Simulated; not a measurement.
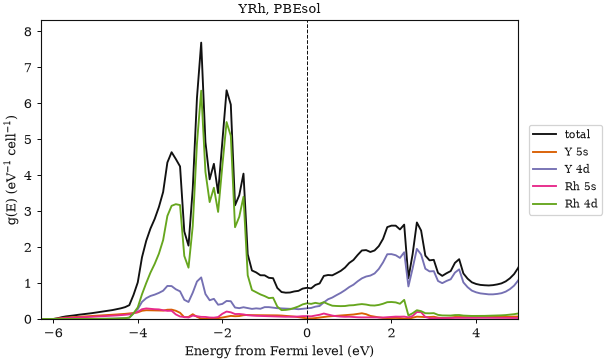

Density of states of YRh, space group Pm-3m, 2 atoms in the cell. DFT PBEsol, scalar-relativistic, plane waves, PAW, no spin polarisation, 12×12×12 k mesh. Energies are counted from the Fermi level. The partial curves are projected on Löwdin-orthogonalised atomic shells.

It is a metal. The density of states at the Fermi level is about 0.86 per eV and cell (mean within 0.25 eV), or 0.43 per atom. By projected weight, the states within 0.3 eV of the Fermi level are Rh 4d (50 %) and Y 4d (35 %). Over the range shown, the centre of the Rh 4d weight lies 1.8 eV below the Fermi level, and about 85 % of the shell is filled. The tallest peak in the window is at −2.5 eV; by projected weight it is Rh 4d (80 %) and Y 4d (15 %).

The PBEsol single point behind this (2 atoms in its input) took 17 s (wall time) on one thread of Arm Neoverse V1, with a peak memory of 0.36 GiB. The host was shared, so the time is rough. The program was a development build.
